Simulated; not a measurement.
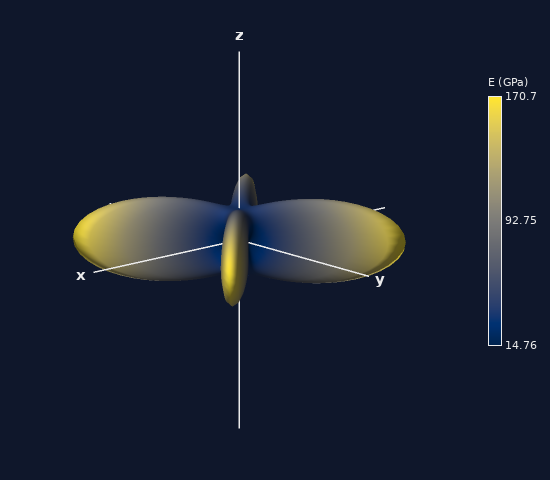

The picture above shows the Young's modulus as a surface whose radius and colour give its value in each direction for SnO, space group P4/nmm (No. 129).

Structure:
```yaml
crystal:
  lattice:
    - [3.81370, 0.00000, 0.00000]
    - [0.00000, 3.81370, 0.00000]
    - [0.00000, 0.00000, 4.88691]
  atoms:
    - { symbol: Sn, position: [0.50000, 0.00000, 0.76463] }
    - { symbol: Sn, position: [0.00000, 0.50000, 0.23537] }
    - { symbol: O, position: [0.00000, 0.00000, 0.00000] }
    - { symbol: O, position: [0.50000, 0.50000, 0.00000] }
```

Calculation: plane-wave DFT, no spin polarisation; elastic constants in Voigt order on the axes of the given cell. Level: PBE.

k mesh 5×5×5; occupations fixed; potentials built-in PAW; wave cutoff 420 eV; density cutoff 1680 eV; program settings xc grid level 2, xc grid task forces.

Question: Between which limits does E lie over all directions?

Answer: Over all directions E runs from 14.8 to 170.7 GPa, a ratio of 12, a strong anisotropy.

Question: What is E along the Cartesian axes and along their diagonal?

Answer: E is 14.8 GPa along x, 14.8 GPa along y and 33.7 GPa along z, and 76.5 GPa along the body diagonal x + y + z.

Timing: a run of the PBE elastic-constant calculation behind this (4 atoms in its input) needed 90 s of wall time on one thread of Intel Xeon at 2.3 GHz, with a peak memory of 0.43 GiB. Command: `dft run input.yaml --threads 1 --pin off --max-ram 3584MiB --backend cpu --events-out ev --progress --plain --runs-dir out`. The host was shared with other jobs. The program was a development build.
